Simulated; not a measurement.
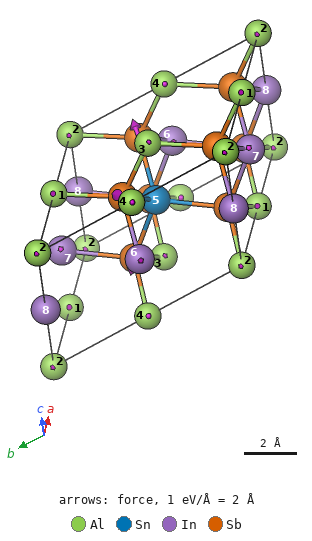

Starting geometry of a defect cell of composition Al4In3SnSb8 with the computed forces as purple arrows. Style: ball-and-stick. Shown: the cell of the calculation, from a free direction.

Case: Sn on a In site (c), charge +0, atoms relaxed at the host's cell.

All numbers below come from DFT PBE, scalar-relativistic, plane waves, PAW. Settings: plane-wave cutoff 420 eV; k-point mesh 5 × 5 × 5; occupations gaussian; smearing width 0.02 eV; collinear spin; atoms relaxed in a fixed cell; force threshold 0.025 eV/Å; at most 45 steps.

**What follows when this structure is relaxed?**

It isn't relaxed: the largest force vector, on Sb atoms, is 0.43 eV/Å. The atoms end up moving mostly along the starting forces (cosine between the two patterns 0.99). The largest moves, 0.058 Å, are those of Sb atoms. By element the largest moves are Sb 0.058 Å, Al 0.020 Å, In 0.015 Å. Sn stays in place. The cell stays as it was. Among the contacts that change: Sb–Sn 2.848 → 2.905 Å, Al–Sb 2.717 → 2.706 Å, In–Sb 2.848 → 2.843 Å. Among the angles between lasting bonds that change: Sb–Al–Sb 107.6° → 104.8°, Sb–In–Sb 105.6° → 102.9°. The energy falls by 53.6 meV per cell of the calculation in 2 accepted moves (3 points after the start). Largest force component: 0.3 eV/Å at the start, 0.0084 eV/Å at the end. The line search rejected the trial step at point 1 of the run, counted from 0. The program noted that the starting moments weren't kept.

Timing: the PBE relaxation behind this (16 atoms in its input) needed 4.4 min on 4 threads of Arm Neoverse V2, with a peak memory of 2.6 GiB. The command was `dft run input.yaml --threads 4 --pin off --max-ram 8192MiB --backend cpu --events-out ev --progress --plain --runs-dir out`. The machine was shared, and the program was a development build.
